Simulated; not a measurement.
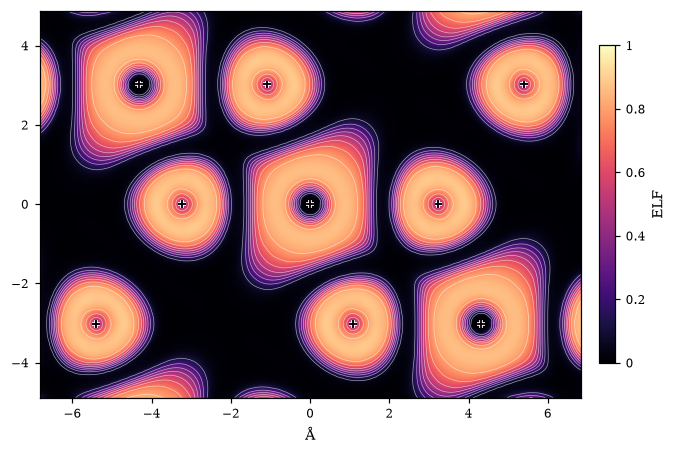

The electron localisation function on a plane through atoms (crosses mark nuclei in the plane).

Theory: DFT, r2SCAN, plane waves, PAW.

Candidates:
A. ZrS2, a = 3.74 Å, b = 3.74 Å, c = 18.06 Å, α = 90.00°, β = 90.00°, γ = 120.00°. Space group R3m; started from the 3R (MoS2) bulk prototype, which need not be the ambient phase; changed on purpose from its base cell (epitaxial xy strain +4.9%); computed pressure about −5 GPa in this cell.
B. ScF3, a = 4.03 Å, b = 4.03 Å, c = 4.03 Å, α = 90.00°, β = 90.00°, γ = 90.00°. Space group Pm-3m; started from the measured structure prototype, which need not be the ambient phase.
C. K2S, a = 5.24 Å, b = 5.24 Å, c = 12.95 Å, α = 90.00°, β = 90.00°, γ = 120.00°. Space group R-3m; started from the antifluorite prototype, which need not be the ambient phase; changed on purpose from its base cell (shear 111 strain +1.0%).

Question: Which candidate gave the map?

Answer: Candidate C: K2S on the (110) plane of the conventional cell, which holds S and K. K–S (3.21 Å): the ELF peaks at about 0.85 in the valence shell of S, 0.9 Å from its nucleus, and drops to about 0.05 between the two atoms; a closed-shell, largely ionic contact.

Timing: 3 timed runs behind this (r2SCAN single point; inputs of 3 to 4 atoms) took 1.1 to 7.1 s of wall time each, on 2 to 4 threads (processor not recorded). Launch command of the longest: `dft run input.yaml --threads 4 --pin off --max-ram 3686MiB --backend cpu --events-out ev --progress --plain --runs-dir out`. The program was a development build.
